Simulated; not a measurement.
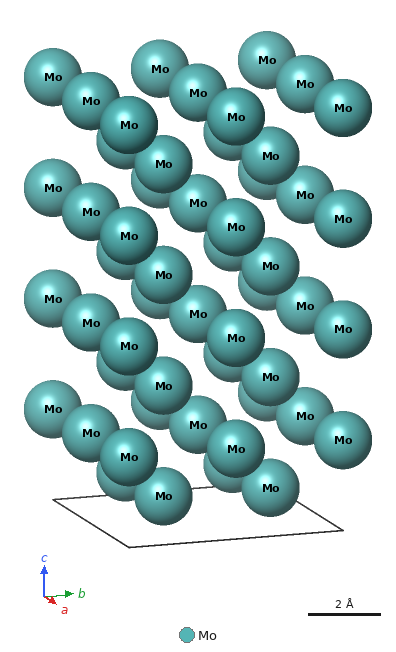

Reference structure: a (1 0 0) slab of Mo as cut from the relaxed bulk. A spheres-only model of the 2 × 2 repeat of the cell, outlined in the plane, without the vacuum, seen slightly off an axis.

Method: DFT PBE, scalar-relativistic, plane waves, PAW. Set-up: plane-wave cutoff 420 eV; occupations gaussian; smearing width 0.1 eV; no spin polarisation. The k-mesh is chosen for each cell (11×11×21, 11×11×1).

Now this is done to it. The atoms of the slab are relaxed at the bulk's in-plane cell.

What does the calculation give for the changed structure?

The surface energy (mean of the two faces) falls from 3.52 to 3.19 J/m². The top spacing, between the Mo and Mo planes, goes from 1.58 to 1.37 Å (−13.5 %), the bottom one (Mo to Mo) from 1.58 to 1.37 Å (−13.5 %). The cell stays as it was. The largest moves relative to the layer's centre, 0.17 Å, are those of Mo atoms. Some distances before and after: Mo–Mo 3.160 → 3.029 Å, Mo–Mo 2.737 → 2.619 to 2.786 Å.

The changed structure in the same view:

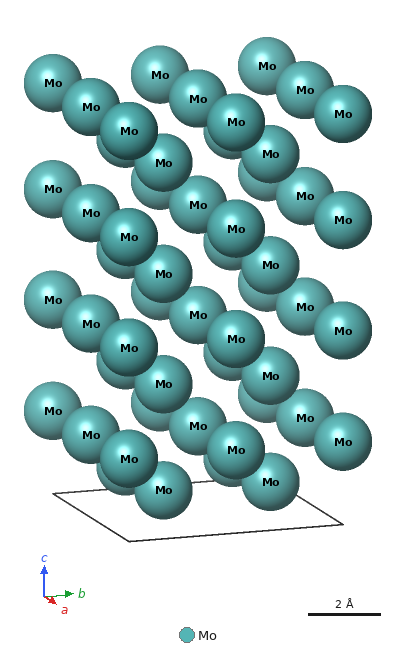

Wall time of the runs, where recorded: PBE single point (2 runs), 8.1 to 48 s each; PBE relaxation (8 atoms), 5.4 min. They ran on one thread of Intel Xeon at 2.7 GHz. This isn't a like-for-like benchmark. The hosts were shared with other jobs. The program was a development build.
